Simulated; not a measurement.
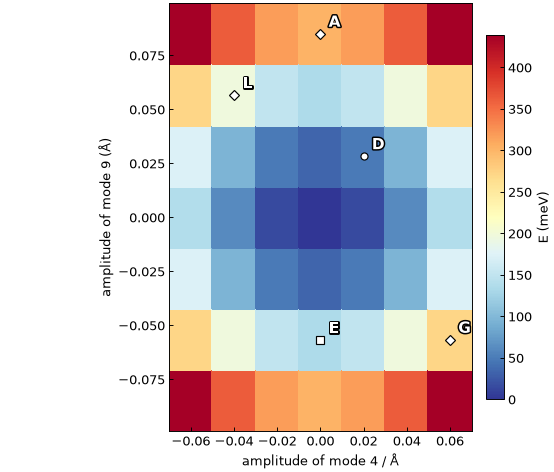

BN (P6_3mc, No. 186; 8 atoms in the cell). 
- The energy is mapped over two normal modes frozen in (zone-centre modes of the 8-atom cell of this scan, which folds in the wave vector (0, 1/2, 1/2) of the primitive cell).
- First axis: amplitude of mode 4 (472 cm⁻¹), largest displacement. Second axis: amplitude of mode 9 (616 cm⁻¹), largest displacement.
- Nothing is relaxed (the cell and all other modes fixed).
- The scan uses a 7 × 7 grid; 16 points were computed and 33 follow by symmetry.
- Points are written as (first, second).
- All energies are given in meV per cell relative to the lowest grid point.
- Level of theory: DFT PBE, scalar-relativistic, plane waves, PAW. Settings: cutoff 520 eV, k-mesh 10×10×10, gaussian smearing 0.05 eV, no spin polarisation.

In the figure: one coloured cell a grid point, lettered points.

Question: Is L the lowest point of the computed grid?

Answer: No. L lies 196 meV above the lowest grid point, which is at (0.00 Å, 0.000 Å).

Question: Rank the lettered points by energy, lowest first.

Answer: D (49 meV), E (134 meV), L (196 meV), G (272 meV), A (302 meV).

PAW datasets: the set soft_1.

Timing: the run behind this (8 atoms in its input) took 15 min of wall time on 2 threads of Arm Neoverse N1. Launch command: `dft run input.yaml --threads 2 --pin off --max-ram 4096MiB --backend cpu --events-out ev --progress --plain --runs-dir out`. The host was shared, and the program was a development build.
